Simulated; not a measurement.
Single-point calculation, with input and output: GaAs (part 2 of 2)

GaAs (slab, 18 atoms in the cell); DFT PBE, scalar-relativistic, plane waves, PAW, no spin polarisation; cutoff 420 eV, 9×4×1 k-mesh, Gaussian smearing of 0.1 eV. The structure derives from an entry of the Crystallography Open Database. It belongs to a series of runs on one base structure; here: the substrate alone at its places in the stack.

Geometry of the input (Å; fractional positions):
```
4.0626  0.0000  0.0000
-2.0313  10.5549  0.0000
0.0000  0.0000  28.6874
As 0.6691  0.3319  0.2580
As -0.0010  -0.0016  0.2570
As 0.3319  0.6652  0.2579
Ga 0.4434  0.8880  0.2852
Ga 0.7761  0.5543  0.2857
Ga 0.1126  0.2202  0.2852
As 0.7735  0.5548  0.3748
As 0.1154  0.2218  0.3743
As 0.4427  0.8879  0.3743
Ga 0.5606  0.1103  0.4019
Ga 0.8866  0.7773  0.4024
Ga 0.2176  0.4437  0.4027
As 0.8799  0.7781  0.4906
As 0.2232  0.4440  0.4910
As 0.5624  0.1110  0.4899
Ga 0.6715  0.3318  0.5225
Ga 0.0069  0.0010  0.5220
Ga 0.3202  0.6668  0.5225
```

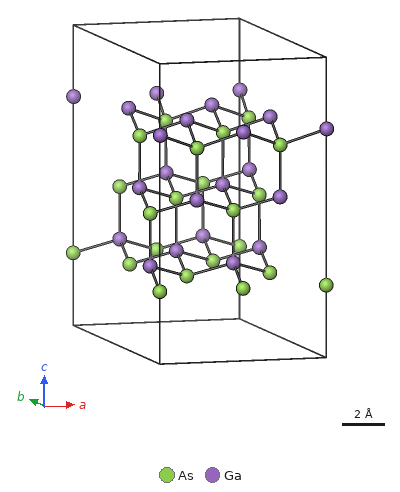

Fig. 1: The structure (ball-and-stick view of the 2 × 1 repeat of the cell, with the vacuum cut short, seen slightly off an axis).

The program's output, continued
```
--- Per-component energies (eV) ---
  E_band       = -4946.669568
  E_kinetic    = 1953.241407
  E_local      = -316010.694221  (includes V_loc(G=0)·N_el)
  E_nonlocal   = -2221.223072
  E_hartree    = 157074.526933
  E_xc         = -1326.103721
  E_vxc        = -1222.306547  (∫ρ·V_xc dr)
  E_paw        = -34405.976029  (= ΣΔE_a)
  E_vpaw       = -1595.779658  (= ΣTr[D̂ρ^β])
  E_aug_tail   = -0.000990  (compensation charges beyond the density's cutoff)
  E_efield     = 0.015719  (sawtooth field / dipole correction)
  E_vefield    = 1.033317  (∫n·V_field dr)
  E_ewald      = 117183.044487
  E_smearing   = -0.039289  (= −TS)
  E_closure    = 0.000000  (closes the sum)
  Σ components = -77753.208776   (vs F -77753.208776, Δ=0.00e0)
--- Forces (eV/Å), atoms counted from 1 ---
  atom   1  As    -0.02941855     0.03514042     0.04660996
  atom   2  As     0.00106412     0.03034474     0.06804407
  atom   3  As    -0.00137283     0.02463350     0.05476183
  atom   4  Ga     0.00548228    -0.02969470    -0.22973864
  atom   5  Ga     0.01109931    -0.02922010    -0.21810087
  atom   6  Ga     0.01107061    -0.02836374    -0.22073730
  atom   7  As     0.00805609     0.00484510     0.24061848
  atom   8  As    -0.00033213     0.00512243     0.24495490
  atom   9  As    -0.01104104     0.01210198     0.24999059
  atom  10  Ga    -0.03029678    -0.00471197    -0.32236969
  atom  11  Ga     0.02098933    -0.01507179    -0.31588710
  atom  12  Ga     0.01441257    -0.00393361    -0.31029940
  atom  13  As    -0.05113421    -0.00696034     0.95079073
  atom  14  As     0.07574299     0.00006864     0.93048585
  atom  15  As    -0.02520054    -0.00122916     0.95320632
  atom  16  Ga    -0.09194912     0.05247706    -0.71046743
  atom  17  Ga    -0.00722358    -0.04741108    -0.69535708
  atom  18  Ga     0.10005202     0.00186126    -0.71651149
  max |Σ_I F_I| component: 6.28e-6 eV/Å
--- Stress (GPa, compression-positive) ---
       -0.336046      -0.007051       0.004793
       -0.007051      -0.333799      -0.012345
        0.004793      -0.012345       0.106078
  P = ⅓ Tr σ = -0.1879 GPa (-1.879 kbar)
--- Band table (eV; the first three rows and the last of 19) ---
  k-point 0: bands = ["-36.0796", "-36.0727", "-36.0696", "-36.0620", "-36.0602", "-36.0547", "-36.0534", "-36.0522", "-36.0497", "-36.0243", "-36.0236", "-36.0175", "-36.0169", "-36.0140", "-36.0133", "-35.6917", "-35.6892", "-35.6882", "-35.6845", "-35.6837", "-35.6824", "-35.6810", "-35.6809", "-35.6800", "-35.6752", "-35.6743", "-35.6729", "-35.6719", "-35.6716", "-35.6707", "-34.9321", "-34.9317", "-34.9286", "-34.9283", "-34.9201", "-34.9196", "-34.9163", "-34.9155", "-34.9138", "-34.9129", "-34.9110", "-34.9094", "-34.9022", "-34.9006", "-34.8981", "-15.5809", "-15.5780", "-15.5677", "-15.5341", "-15.5327", "-15.5249", "-15.5226", "-15.5220", "-15.5216", "-15.4687", "-15.4664", "-15.4586", "-15.4585", "-15.4407", "-15.4391", "-15.3589", "-15.3478", "-15.3475", "-15.3020", "-15.3017", "-15.2743", "-15.2739", "-15.2691", "-15.2682", "-15.2327", "-15.2319", "-15.2250", "-15.2249", "-15.2107", "-15.2093", "-14.6850", "-14.6750", "-14.6724", "-14.6295", "-14.6278", "-14.6054", "-14.6036", "-14.5999", "-14.5970", "-14.5631", "-14.5608", "-14.5547", "-14.5542", "-14.5418", "-14.5390", "-12.7437", "-12.0348", "-11.8429", "-11.8328", "-11.2394", "-11.2348", "-11.1194", "-10.3020", "-10.2981", "-6.6211", "-6.6071", "-6.1786", "-5.8938", "-5.8848", "-5.1687", "-5.1507", "-4.2417", "-3.7348", "-3.7245", "-2.6124", "-2.5937", "-2.5228", "-2.5078", "-1.9964", "-1.9817", "-1.8973", "-1.5085", "-1.5037", "-1.2217", "-1.2154", "-1.0184", "-1.0062", "-1.0007", "-0.9924", "-0.2128", "-0.2013", "-0.1296", "-0.1111", "0.2157", "0.4644", "1.0417", "1.2990", "1.3237", "1.3410", "1.7735", "1.7908", "2.1663", "2.1745", "2.9051", "2.9260", "3.1796", "3.4339", "3.4411", "3.9436", "3.9488", "4.0279", "4.1003", "4.1187", "4.4188", "4.4364", "4.5446", "4.6092"]
  k-point 1: bands = ["-36.0796", "-36.0727", "-36.0696", "-36.0620", "-36.0602", "-36.0547", "-36.0534", "-36.0522", "-36.0497", "-36.0243", "-36.0236", "-36.0175", "-36.0169", "-36.0140", "-36.0133", "-35.6917", "-35.6892", "-35.6882", "-35.6845", "-35.6837", "-35.6824", "-35.6810", "-35.6809", "-35.6800", "-35.6752", "-35.6743", "-35.6729", "-35.6719", "-35.6716", "-35.6707", "-34.9321", "-34.9317", "-34.9286", "-34.9283", "-34.9201", "-34.9196", "-34.9163", "-34.9155", "-34.9138", "-34.9129", "-34.9110", "-34.9094", "-34.9022", "-34.9006", "-34.8981", "-15.5860", "-15.5723", "-15.5674", "-15.5337", "-15.5319", "-15.5250", "-15.5247", "-15.5222", "-15.5215", "-15.4696", "-15.4647", "-15.4595", "-15.4570", "-15.4463", "-15.4352", "-15.3573", "-15.3491", "-15.3487", "-15.3049", "-15.2948", "-15.2770", "-15.2736", "-15.2700", "-15.2680", "-15.2340", "-15.2300", "-15.2256", "-15.2238", "-15.2156", "-15.2056", "-14.6836", "-14.6763", "-14.6733", "-14.6317", "-14.6221", "-14.6063", "-14.6047", "-14.6006", "-14.5970", "-14.5638", "-14.5595", "-14.5548", "-14.5538", "-14.5458", "-14.5360", "-12.6794", "-12.1978", "-11.9749", "-11.5395", "-11.4953", "-11.0592", "-10.9908", "-10.6153", "-10.0287", "-6.9205", "-6.5392", "-6.2900", "-6.1648", "-5.8591", "-5.1170", "-4.2875", "-4.2684", "-3.5689", "-3.5411", "-2.7942", "-2.6232", "-2.4226", "-2.3512", "-2.3067", "-2.1707", "-2.0719", "-1.7073", "-1.6425", "-1.4058", "-1.2456", "-1.1133", "-1.0993", "-0.9342", "-0.8657", "-0.7374", "-0.3250", "-0.2011", "-0.0432", "0.2965", "1.0305", "1.2231", "1.5143", "1.5935", "1.6046", "1.8489", "1.9762", "2.0476", "2.3649", "2.5627", "3.1354", "3.2137", "3.3728", "3.5978", "3.8079", "3.8182", "3.8985", "4.1140", "4.1904", "4.3862", "4.4118", "4.5150", "4.6094"]
  k-point 2: bands = ["-36.0796", "-36.0727", "-36.0696", "-36.0620", "-36.0602", "-36.0547", "-36.0534", "-36.0522", "-36.0497", "-36.0243", "-36.0236", "-36.0175", "-36.0169", "-36.0140", "-36.0133", "-35.6917", "-35.6892", "-35.6882", "-35.6845", "-35.6837", "-35.6824", "-35.6810", "-35.6809", "-35.6800", "-35.6752", "-35.6743", "-35.6729", "-35.6719", "-35.6716", "-35.6707", "-34.9321", "-34.9317", "-34.9286", "-34.9283", "-34.9201", "-34.9196", "-34.9163", "-34.9155", "-34.9138", "-34.9129", "-34.9110", "-34.9094", "-34.9022", "-34.9006", "-34.8981", "-15.5884", "-15.5692", "-15.5670", "-15.5319", "-15.5302", "-15.5294", "-15.5249", "-15.5222", "-15.5215", "-15.4702", "-15.4626", "-15.4612", "-15.4535", "-15.4515", "-15.4334", "-15.3541", "-15.3521", "-15.3496", "-15.3055", "-15.2857", "-15.2847", "-15.2724", "-15.2712", "-15.2678", "-15.2346", "-15.2280", "-15.2270", "-15.2211", "-15.2200", "-15.2039", "-14.6806", "-14.6791", "-14.6741", "-14.6324", "-14.6149", "-14.6122", "-14.6037", "-14.6016", "-14.5969", "-14.5643", "-14.5582", "-14.5555", "-14.5519", "-14.5494", "-14.5344", "-12.4998", "-12.4828", "-11.8065", "-11.7980", "-11.3367", "-10.9028", "-10.8860", "-10.8819", "-9.9187", "-6.9776", "-6.8463", "-6.1735", "-6.1534", "-6.1465", "-4.5224", "-4.5141", "-3.3927", "-3.3076", "-3.2985", "-2.9319", "-2.9271", "-2.8588", "-2.7702", "-2.2355", "-1.9738", "-1.9686", "-1.9614", "-1.9493", "-1.4707", "-1.3884", "-1.3802", "-1.0628", "-0.8858", "-0.8747", "-0.6084", "-0.6019", "-0.3024", "0.1690", "0.1712", "1.2156", "1.5575", "1.6892", "1.7011", "1.9595", "1.9625", "2.0532", "2.3327", "2.4308", "2.4416", "3.1115", "3.1286", "3.5787", "3.5835", "3.7734", "3.9006", "3.9249", "3.9915", "4.0075", "4.2620", "4.2780", "4.4869", "4.5031"]
  k-point 18: bands = ["-36.0793", "-36.0724", "-36.0694", "-36.0621", "-36.0602", "-36.0547", "-36.0536", "-36.0523", "-36.0498", "-36.0240", "-36.0234", "-36.0173", "-36.0166", "-36.0136", "-36.0132", "-35.6913", "-35.6889", "-35.6879", "-35.6846", "-35.6837", "-35.6826", "-35.6813", "-35.6809", "-35.6800", "-35.6748", "-35.6742", "-35.6725", "-35.6718", "-35.6711", "-35.6707", "-34.9323", "-34.9311", "-34.9286", "-34.9277", "-34.9200", "-34.9191", "-34.9165", "-34.9154", "-34.9136", "-34.9131", "-34.9109", "-34.9093", "-34.9024", "-34.9005", "-34.8978", "-15.5898", "-15.5866", "-15.5814", "-15.5332", "-15.5311", "-15.5301", "-15.5262", "-15.5244", "-15.5241", "-15.4694", "-15.4683", "-15.4651", "-15.4404", "-15.4355", "-15.4343", "-15.3484", "-15.3475", "-15.3445", "-15.3074", "-15.3065", "-15.3048", "-15.2705", "-15.2691", "-15.2686", "-15.2335", "-15.2326", "-15.2299", "-15.2107", "-15.2059", "-15.2051", "-14.6737", "-14.6723", "-14.6694", "-14.6353", "-14.6335", "-14.6322", "-14.6004", "-14.5978", "-14.5969", "-14.5635", "-14.5621", "-14.5591", "-14.5416", "-14.5366", "-14.5353", "-11.5913", "-11.2938", "-11.2723", "-11.0425", "-10.8719", "-10.8590", "-10.0883", "-9.8811", "-9.8644", "-6.9731", "-6.9669", "-6.8282", "-6.8215", "-6.7551", "-6.1531", "-6.1437", "-6.1391", "-5.4951", "-3.6212", "-3.5278", "-3.4669", "-3.3748", "-3.1891", "-3.1786", "-3.1343", "-3.0630", "-2.9733", "-2.4920", "-2.4650", "-2.4449", "-2.1838", "-2.0678", "-1.9679", "-0.7485", "-0.6974", "-0.5472", "-0.3361", "-0.3254", "-0.2331", "1.7180", "1.8249", "1.9595", "2.1386", "2.2333", "2.5149", "2.5896", "2.6291", "2.8205", "2.9876", "3.3886", "3.7218", "3.9726", "4.0552", "4.1172", "4.1527", "4.1911", "4.4119", "4.7135", "4.7900", "4.8491", "4.8876", "5.0990"]
```

Results in brief

| quantity | value |
| --- | --- |
| outcome | converged |
| electrons treated | 252 |
| free energy | −77753.2088 eV |
| work function, top face | 3.64 eV |
| work function, bottom face | 5.59 eV |
| Fermi energy | −0.372 eV |
| gap on the k-point mesh | none (metallic) |
| work function (upper face) | 3.64 eV |
| largest force (length of the vector) | 0.954 eV/Å |
| hardware | 4 threads of Arm Neoverse V1, 24 GiB of memory available, shared host |
| wall time | 3.7 min (CPU time 15 min) |
| peak memory | 4.9 GiB |
